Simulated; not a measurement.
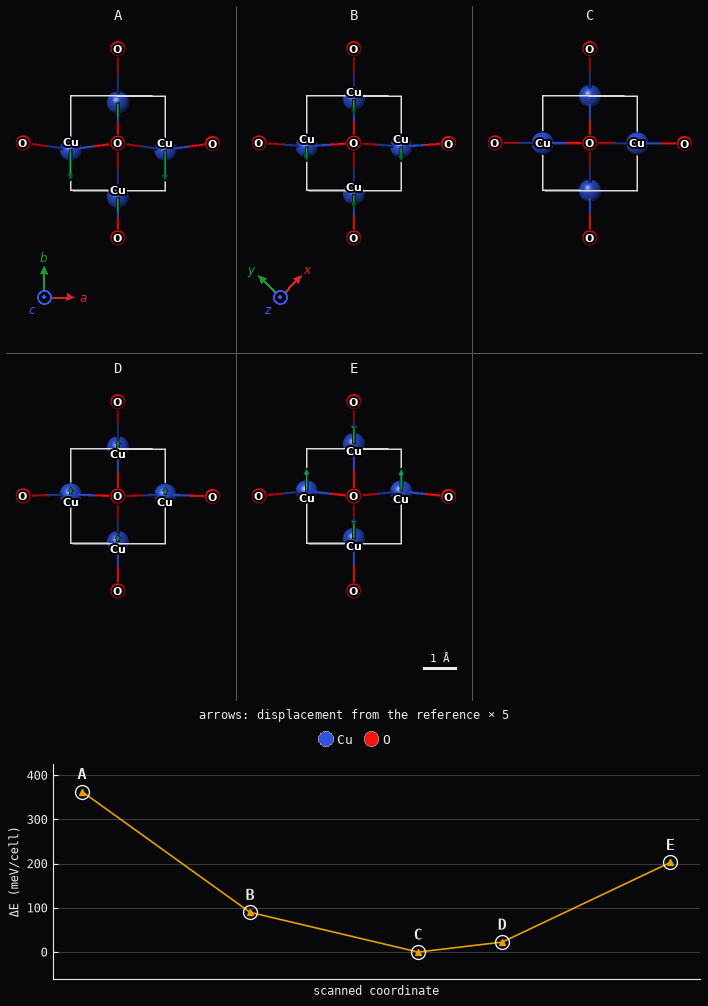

A scan of solid CuO (Cccm) along one coordinate. A ball-and-stick model of the cell of the calculation, seen along the c axis. Green arrows: displacements from the reference.

These are results of DFT PBE, scalar-relativistic, plane waves, PAW, not measurements. (plane-wave cutoff 420 eV; k-point mesh 16 × 16 × 10; occupations gaussian; smearing width 0.15 eV; no spin polarisation). Energies (free energies at the smearing named) are counted from the relaxed crystal.

**Which coordinate changes from frame to frame?**

The whole Cu sublattice is shifted rigidly, along Cartesian [1 1 0], all else fixed. In the frames the displacement is −0.20 Å (A), −0.10 Å (B), 0.00 Å (C), 0.05 Å (D), 0.15 Å (E). The lowest computed point lies at the displacement 0.00 Å (0 meV/cell). The end points stand at 363 meV/cell (−0.20 Å) and 203 meV/cell (0.15 Å). A fit over the points gives a curvature at zero of about 18 eV/Å² per cell. At the highest point the shortest interatomic distance is 1.81 Å, against 1.96 Å in the reference. The distortion takes the space group from Cccm to Pm.

Cost: 5 of the runs behind this (PBE single point; inputs of 4 atoms) took 25 to 92 s of wall time each (median 78 s), on one thread of Arm Neoverse V1. Launch command: `dft run input.yaml --threads 1 --pin off --max-ram 2560MiB --backend cpu --events-out ev --progress --plain --runs-dir out`. The hosts were shared, and the program was a development build.
